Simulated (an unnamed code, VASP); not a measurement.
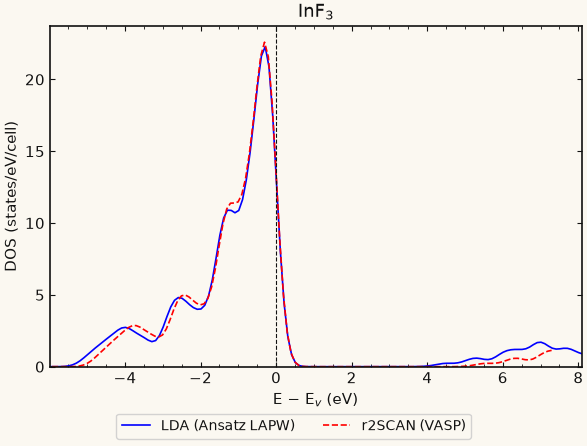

Total densities of states of InF₃, space group R-3c, 8 atoms in the primitive cell (a = 5.204 Å, c = 14.723 Å (hexagonal axes)), by two methods on the same cell. The DOS curves are built from the levels of the k mesh with Gaussians 0.55 eV wide, which also blur the band edges; ripples of that width can come from the mesh. Each is counted from its own valence-band top.

How do the methods compare?

Answer. LDA (unnamed-code LAPW) gives a gap of 4.01 eV and r2SCAN (VASP) gives a gap of 5.07 eV.

Settings. LDA (unnamed-code LAPW): all-electron LAPW, no spin polarisation, no spin-orbit coupling, 6×6×6 k mesh, Fermi-Dirac smearing of 0.05 eV (unnamed code). r2SCAN (VASP): VASP PAW PBE potentials, release 64 (In_d, F), no spin polarisation, no spin-orbit coupling, 6×6×6 k mesh, 520 eV cutoff, Gaussian smearing of 0.02 eV (VASP 6.6.1).

Gaps are the smallest over all k points computed. The two runs differ in program as well. The cell is at 0 GPa in r2SCAN (VASP) and −4 GPa in LDA (unnamed-code LAPW). LDA, GGA and most meta-GGA functionals understate gaps. The cell comes from a database of computed structures, and whether it is the stable form of this composition wasn't checked. r2SCAN (VASP): the PAW data sets were made with another functional.

Time and hardware:

|  | unnamed code | VASP |
| --- | --- | --- |
| wall time | 30 s | not given |
| run on | 4 threads | 2 cores (one MPI rank each) |
| processor | Arm Neoverse V1 | Intel Xeon 6975P-C (Granite Rapids) |
| launch command | `dft run input.yaml --threads 4 --pin off --max-ram 12288MiB --backend cpu --events-out ev --progress --plain --runs-dir out` | `mpirun -np 2 vasp_std > vasp.out` |

Each run was timed once on a host shared with other jobs, which can slow it. A time includes anything else that the run computed. The unnamed code was a development build.
